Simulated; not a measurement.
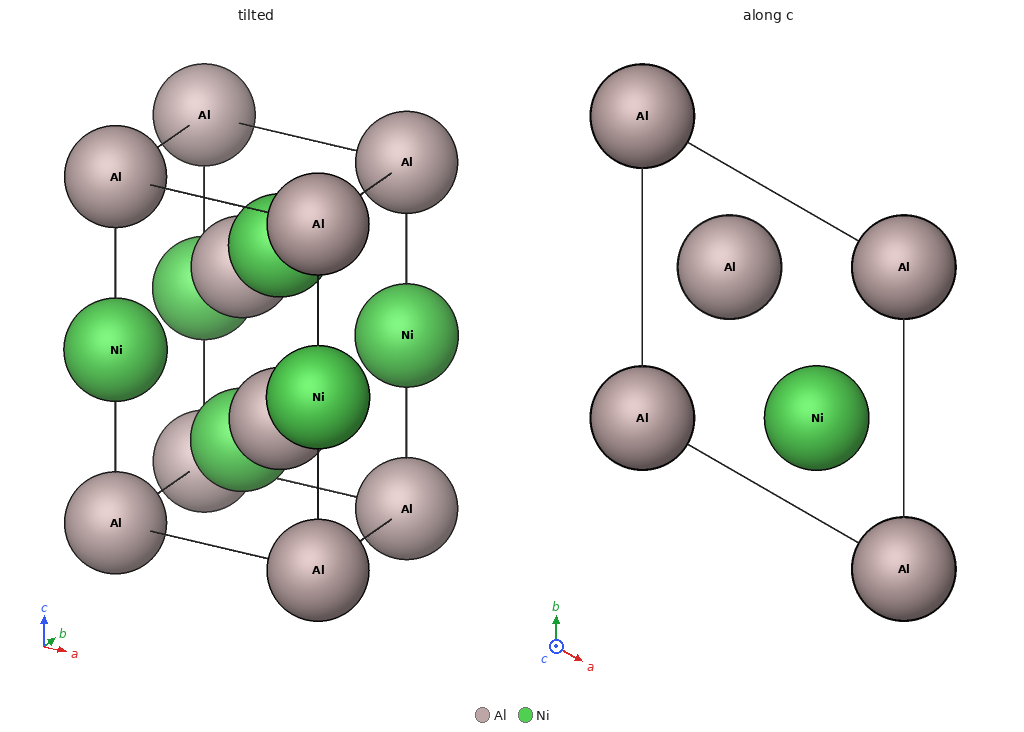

An orthographic spheres-only view of the structure, slightly off an axis and along the c axis. Atoms at the boundary of the conventional unit cell (the box) are drawn once for each face, edge or corner they touch.

The solid is AlNi. It is rhombohedral (trigonal R), space group R-3m (No. 166). Content of the cell: 3 Al, 3 Ni (Z = 3). The Al atoms are each bonded to eight Ni in a cubic arrangement. Around each Ni lie eight Al in a cubic arrangement.

Origin of the cell: a structure as deposited in the Crystallography Open Database. The cell was then strained or its atoms displaced on purpose. The program was used for an electronic-structure calculation on it.

The run behind this (2 atoms in its input) took 65 s of wall time on one thread of Arm Neoverse V2, with a peak memory of 0.93 GiB. The host was shared, and the program was a development build.
